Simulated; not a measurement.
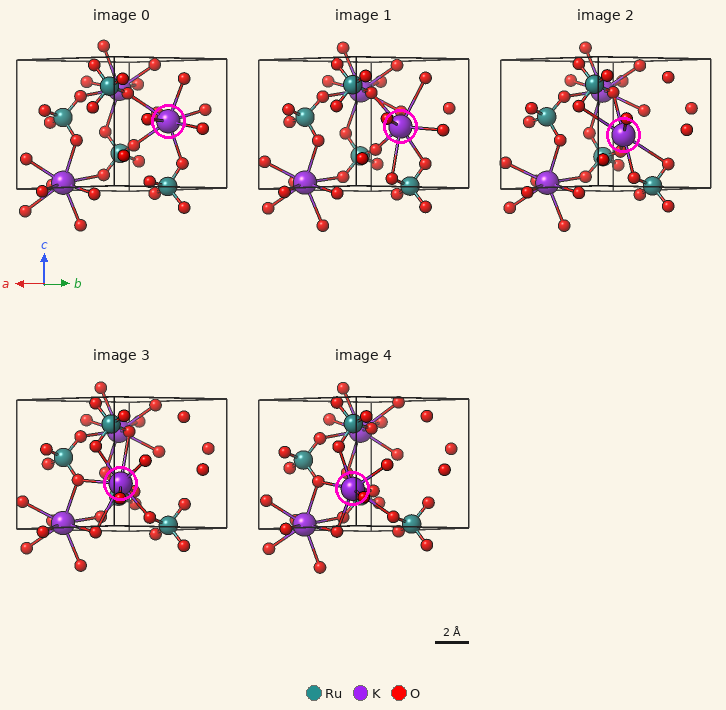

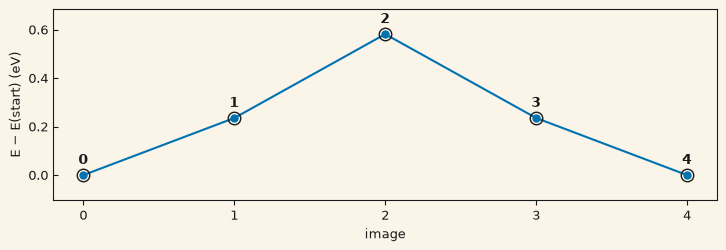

A nudged-elastic-band calculation for a defect cell of composition K₃Ru₄O₁₆ with a K vacancy (23 atoms in the cell). Images are numbered from 0 (start) to 4 (end). The picture is a ball-and-stick view of the reduced simulation cell (origin moved), seen from a free direction. The moving atom is ringed, with any periodic copies. Lengths and directions refer to the drawn axes. Bonds to atoms that aren't drawn are left out.

Theory: DFT, PAW plane waves, LDA. Settings: plane-wave cutoff 420 eV; k-point mesh 3 × 3 × 2; Fermi-Dirac smearing 0.1 eV; 3 movable images; climbing image; force threshold 0.1 eV/Å; iteration limit 40.

> Describe the mechanism and the energy profile.

It is a vacancy jump: a nearby atom moves into the empty site and leaves its own site empty. A K atom travels furthest, 4.29 Å from end to end, along [2 0 −1], on a path that bends up to 0.08 Å away from the straight line. At the highest image its nearest neighbour (O) is 2.52 Å away, against 2.72 Å at the start, and the surrounding atoms stand up to 0.72 Å off the mean of their end positions. The two ends have the same energy, and the highest point, image 2, lies 0.58 eV above the start. The band converged in 8 iterations. The largest component of the band force went from 5.2 to 0.085 eV/Å. The climbing image converged on the top of the path. Its curvatures weren't checked. The force threshold of 0.1 eV/Å is loose, so the barrier is approximate.

Limits of the set-up: the cell has an odd number of electrons but was run without spin polarisation; the periodic images lie only 7.6 Å apart, so the values are limited by the cell's size.

Cost: 8.7 min on 4 threads of Intel(R) Xeon(R) Platinum 8375C CPU @ 2.90GHz (Ice Lake) (shared host), peak memory 2.2 GiB.
